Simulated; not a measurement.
Given this structure:

```xyz
12
Lattice="6.6263 0.0000 0.0000 0.0000 6.6263 0.0000 0.0000 0.0000 6.6263" Properties=species:S:1:pos:R:3 pbc="T T T"
Na    1.6566    4.9697    4.9697
Na    1.6566    1.6566    4.9697
Se    0.0000    0.0000    0.0000
Na    1.6566    1.6566    1.6566
Na    1.6566    4.9697    1.6566
Se    0.0000    3.3131    3.3131
Na    4.9697    4.9697    1.6566
Na    4.9697    1.6566    1.6566
Se    3.3131    0.0000    3.3131
Na    4.9697    1.6566    4.9697
Na    4.9697    4.9697    4.9697
Se    3.3131    3.3131    0.0000
```

Work out the structure from the coordinates.

Answer. It has the composition Na2Se. Symmetry: Fm-3m (No. 225), face-centred cubic lattice. In terms of structure types, this is antifluorite. There are 12 atoms in the cell: 8 Na, 4 Se. The neighbours of Na are four Se in a tetrahedral arrangement at 2.87 Å. Se is linked to eight Na in a cubic arrangement at 2.87 Å. The bonds build a three-dimensional framework.

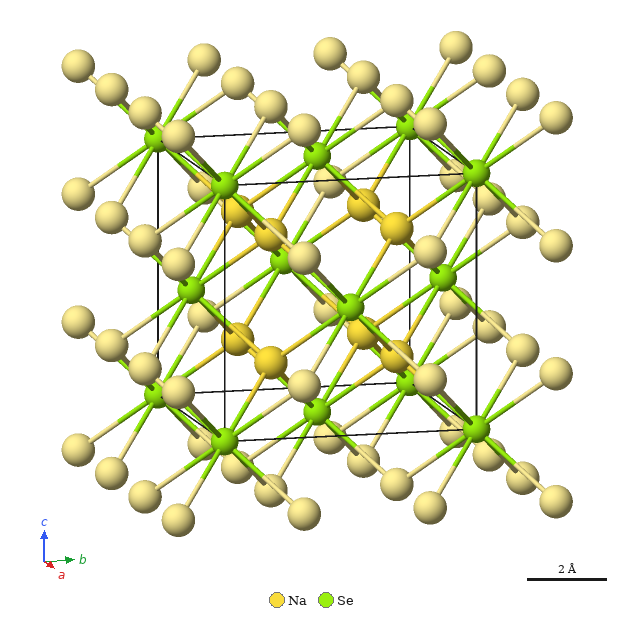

The crystal in a ball-and-stick representation, seen slightly off an axis. The lines enclose the conventional unit cell; boundary atoms appear with their images. Bonded atoms from the next cells complete the picture, in fainter colours.

Starting structure: a structure listed in the Materials Project. Earlier steps of the study may have refined or changed the cell and positions. It went into a calculation with the program.

Cost: the PBE single point behind this (3 atoms in its input) needed 3 s of wall time on one thread (processor not recorded). Command: `dft run input.yaml --threads 1 --pin off --max-ram 1331MiB --backend cpu --events-out ev --progress --plain --runs-dir out`. The program was a development build.
